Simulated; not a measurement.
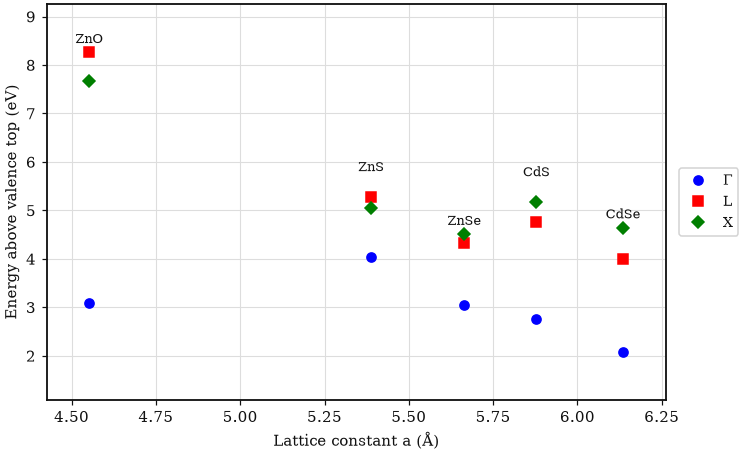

Lowest conduction level at each named k point, counted from the valence-band top at Γ, for five zincblende crystals against the lattice constant, each in a cell relaxed with r2SCAN. All by the program with PBE0, without spin-orbit coupling, no moments; potentials: built-in PAW set.

Q: Does the value at Γ follow the lattice constant?

A: No: there is no clear trend (correlation −0.51). More than one element changes from compound to compound, so size isn't the only cause. The lowest value is 2.08 eV (CdSe) and the highest 4.04 eV (ZnS).

Q: With the valence top at Γ, which of these have their lowest conduction level there too?

A: ZnO, ZnS, ZnSe, CdS and CdSe (direct among these points).

| compound | a (Å) | k mesh | Γ (eV) | L (eV) | X (eV) |
| --- | --- | --- | --- | --- | --- |
| ZnO | 4.553 | 6×6×6 | 3.10 | 8.26 | 7.66 |
| ZnS | 5.388 | 6×6×6 | 4.04 | 5.27 | 5.06 |
| ZnSe | 5.665 | 6×6×6 | 3.05 | 4.32 | 4.51 |
| CdS | 5.878 | 6×6×6 | 2.75 | 4.76 | 5.17 |
| CdSe | 6.136 | 6×6×6 | 2.08 | 3.99 | 4.65 |

The PAW data sets were made with another functional. ZnO, ZnS, ZnSe and CdS: the k mesh is thin for exact exchange. ZnSe and CdSe: spin-orbit coupling is left out, which matters for Se. The usual form of ZnO is wurtzite. The usual form of CdS is wurtzite, though both occur. The usual form of CdSe is wurtzite, though both occur.

Cost: 5 timed runs behind this (PBE0 single point; inputs of 2 atoms) needed 26 s to 2.1 min of wall time each (median 84 s), on 2 threads of Arm Neoverse N1 or Arm Neoverse V1 (where recorded). Launch command: `dft run input.yaml --threads 2 --pin off --max-ram 2211MiB --backend cpu --events-out ev --progress --plain --runs-dir out`. Some hosts were shared with other jobs. The program was a development build.
